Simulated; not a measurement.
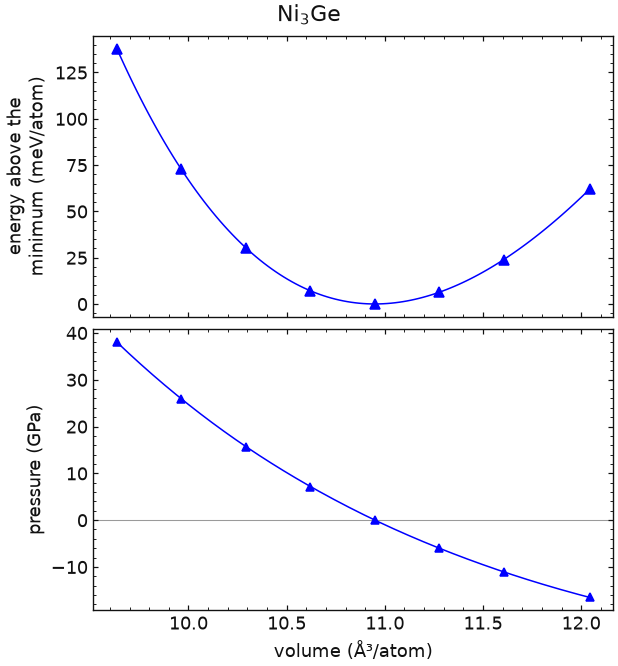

Figure. Energy above the minimum and pressure against volume for Ni₃Ge, space group Pm-3m (No. 221).

A third-order Birch–Murnaghan fit gives V0 = 10.95 Å³/atom, B0 = 218 GPa and B′ = 4.8. The energy above the minimum is 137.8 meV/atom at volume 9.635 Å³/atom and 62.1 meV/atom at 12.044 Å³/atom; the lowest computed point is at volume 10.949 Å³/atom (0.0 meV/atom), and no other minimum shows. The pressure falls from 38.03 GPa at volume 9.635 Å³/atom to −16.52 GPa at 12.044 Å³/atom, and changes sign near 10.95 Å³/atom. The solid is metallic at every point.

Computed with an electronic-structure code: third-order Birch-Murnaghan fit to density functional energies at scaled volumes of the given relaxed cell, shape and atoms relaxed at each volume (as far as symmetry leaves them free); energies count from the fitted minimum; plane waves with PAW datasets, Γ-centred k mesh. Level: PBEsol, no spin polarisation.

```json
{"setting": "wave cutoff", "value": "420 eV"}
{"setting": "k mesh", "value": "12×12×12"}
{"setting": "occupations", "value": "Gaussian"}
{"setting": "smearing width", "value": "0.1 eV"}
```

Cell as given: a = 3.525 Å, b = 3.525 Å, c = 3.525 Å, α = 90.00°, β = 90.00°, γ = 90.00°; 4 atoms.

Limits of the calculation: no spin polarisation, a magnetic state may lie lower.

Input of one of the runs behind the figure:
```
crystal:
  lattice:
    - [3.4893066462, 0.0, 0.0]
    - [0.0, 3.4893066462, 0.0]
    - [0.0, 0.0, 3.4893066462]
  atoms:
    - { symbol: Ni, position: [0.5, 0.0, 0.5] }
    - { symbol: Ni, position: [0.0, 0.5, 0.5] }
    - { symbol: Ni, position: [0.5, 0.5, 0.0] }
    - { symbol: Ge, position: [0.0, 0.0, 0.0] }
basis:
  ecutwfc: 420
kpoints:
  mp_grid: { grid: [12, 12, 12] }
hamiltonian:
  xc: pbesol
scf:
  occupations: { method: gaussian, width: 0.1 }
output:
  forces: true
  stress: true
  eigenvalues: true
```

Run as:
```bash
dft run input.yaml --threads 1 --pin off --max-ram 2560MiB --backend cpu --events-out ev --progress --plain --runs-dir out
```

Wall time of the runs with 4 atoms in the input, where recorded: PBEsol single point (7 runs), 6.8 to 18 s each; PBEsol cell relaxation, 59 s. They ran on one thread of Arm Neoverse N1 or Arm Neoverse V2. This isn't a like-for-like benchmark. The hosts were shared, so the times are rough. The program was a development build.
